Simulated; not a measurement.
A structure file:

Space group I4/mmm (No. 139). a = 3.331 Å, b = 3.331 Å, c = 3.380 Å, α = 90.00°, β = 90.00°, γ = 90.00°
| atom | site | symmetry | x | y | z |
| --- | --- | --- | --- | --- | --- |
| Ti | 2a | 4/mmm | 0.0000 | 0.0000 | 0.0000 |

Question: Work out the structure from the coordinates.

Answer: The element is titanium. Strictly the space group is I4/mmm (No. 139, within 0.01 Å). It is a distorted form of a body-centred cubic structure, space group Im-3m (No. 229) within 0.25 Å: body-centred cubic (W type). The cell holds two atoms. Around each Ti lie eight Ti in a cubic arrangement at 2.90 Å. Some metal-metal contacts may not be counted. The bonds build a three-dimensional framework.

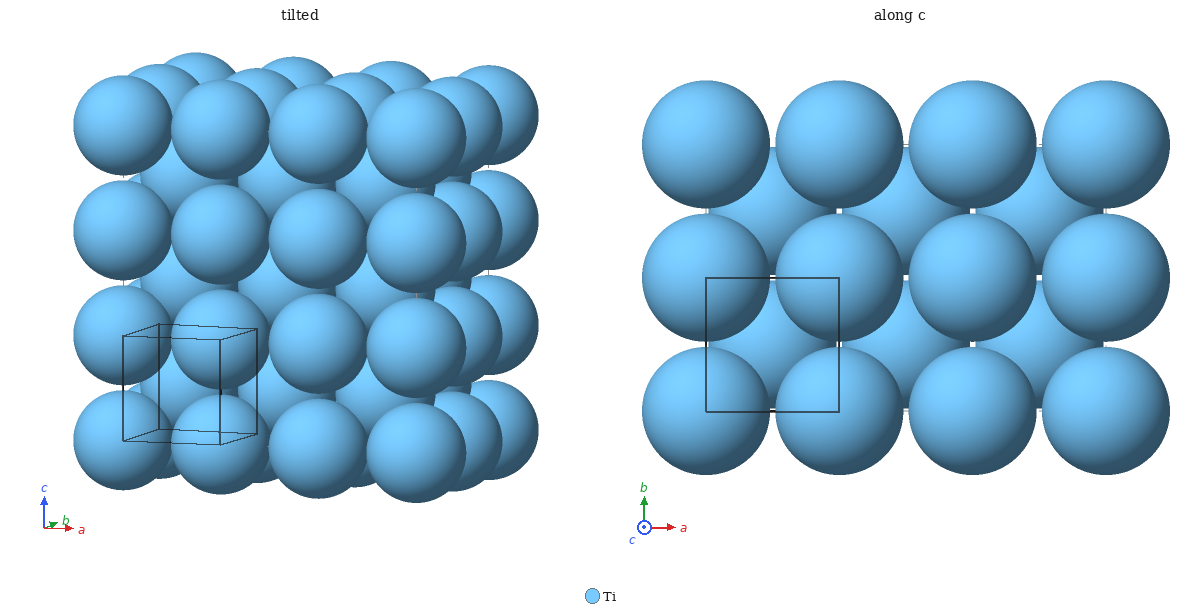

Drawn in the space-filling manner and seen slightly off an axis and along the c axis. The solid frame is a single drawn cell (a repeat of the simulation cell) within a 3×2×3 block. Colours: titanium blue.

It goes back to a measured structure from the Crystallography Open Database. The cell was then strained or its atoms displaced on purpose. The program was used for an electronic-structure calculation on it.

At this level of theory the cell isn't at rest (stretched, at -15 GPa), so its distances can differ from those at equilibrium, the more so the softer the solid.

A run of the LDA single point behind this needed 4.6 s of wall time on one thread of Intel Xeon Platinum 8488C (Sapphire Rapids), with a peak memory of 0.44 GiB. Launch command: `dft run input.yaml --threads 1 --pin off --max-ram 2560MiB --backend cpu --events-out ev --progress --plain --runs-dir out`. The host was shared, and the program was a development build.
